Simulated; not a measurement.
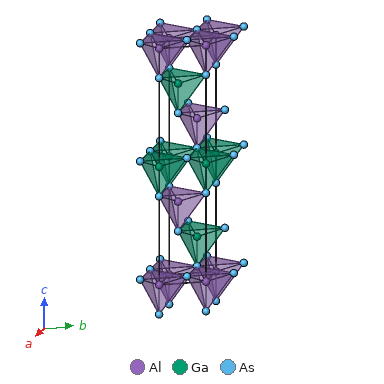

System: AlGaAs₂, space group R3m (No. 160). The picture shows the conventional cell.

Starting cell:
```yaml
crystal:
  lattice:
    - [2.00591, 1.15811, 6.55025]
    - [-2.00591, 1.15811, 6.55025]
    - [0.00000, -2.31622, 6.55025]
  atoms:
    - { symbol: Al, position: [0.99970, 0.99970, 0.99970] }
    - { symbol: Ga, position: [0.50021, 0.50021, 0.50021] }
    - { symbol: As, position: [0.12486, 0.12486, 0.12486] }
    - { symbol: As, position: [0.62523, 0.62523, 0.62523] }
```

Calculation: third-order Birch-Murnaghan fit to density functional energies at scaled volumes of the given relaxed cell, shape and atoms relaxed at each volume (as far as symmetry leaves them free); energies count from the fitted minimum; plane waves with PAW datasets, Γ-centred k mesh. Level: r2SCAN, no spin polarisation.

```tsv
setting	value
wave cutoff	500 eV
k mesh	12×12×12
occupations	Gaussian
smearing width	0.02 eV
```

Describe the result: the energy above the minimum and pressure against volume. The volume takes the values 21.455, 22.140, 22.825, 23.510, 24.194 Å³/atom.

A third-order Birch–Murnaghan fit gives V0 = 22.83 Å³/atom, B0 = 74.1 GPa and B′ = 4.4. The energy above the minimum is 21.3 meV/atom at volume 21.455 Å³/atom and 17.1 meV/atom at 24.194 Å³/atom; the lowest computed point is at volume 22.825 Å³/atom (0.0 meV/atom), and no other minimum shows. The pressure falls from 5.26 GPa at volume 21.455 Å³/atom to −3.79 GPa at 24.194 Å³/atom, and changes sign near 22.82 Å³/atom.

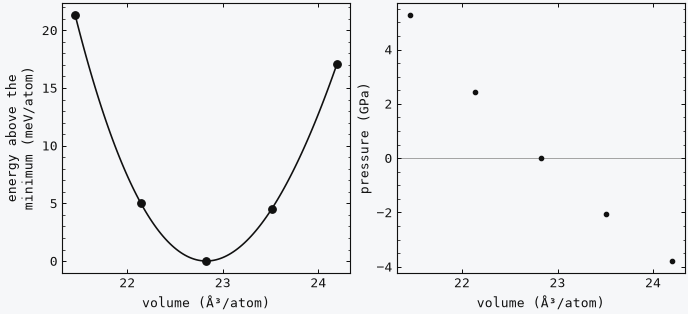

Wall-clock times with 4 atoms in the input, where recorded: r2SCAN fixed-volume relaxation (4 runs), 75 s to 2.2 min each; r2SCAN cell relaxation, 2.3 min. They ran on one thread of Intel Xeon 6975P-C (Granite Rapids). Launch command: `dft run input.yaml --threads 1 --pin off --max-ram 2560MiB --backend cpu --events-out ev --progress --plain --runs-dir out`. The times give a sense of scale, and aren't a controlled comparison. The hosts were shared, so the times are rough. The program was a development build.
